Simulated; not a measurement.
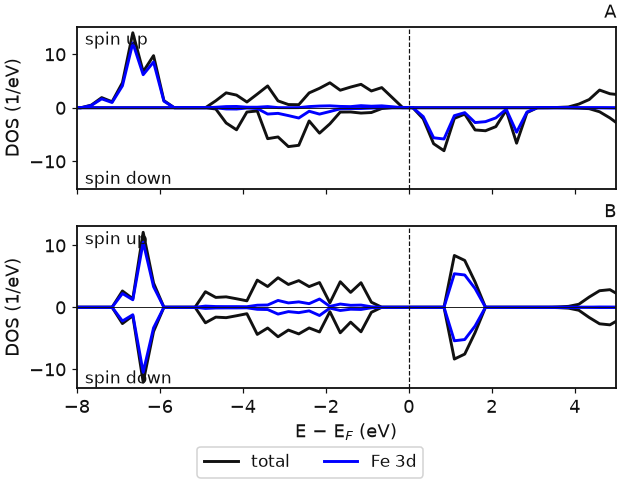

Spin-resolved densities of states of RbFeS2, space group C2/c, 8 atoms in the cell, in two magnetic states on the same cell (spin down negative; each from its own Fermi level). DFT with r2SCAN, PAW plane waves, U = 2.65 eV, J = 0.5 eV on Fe d, spin-polarised, 3×3×4 k mesh, 500 eV cutoff.

**Which panel is which state: antiferromagnetic and ferromagnetic?**

A is ferromagnetic (net moment 10.0 μB, local moments 10.0 μB in all, gap 0.42 eV); B is antiferromagnetic (net moment 0.0 μB, local moments 8.1 μB in all, gap 1.59 eV). Unequal spin channels mark a net moment; equal ones mean that moments cancel or are absent.

**Which of these states is lowest in energy?**

The antiferromagnetic one; the ferromagnetic state lies 127 meV an atom higher. Other orders weren't compared here.

Time and hardware: of two timed runs behind this (inputs of 8 atoms), the shorter took 89 s of wall time and the longer 2.9 min, on one thread (processor not recorded). The program was a development build.
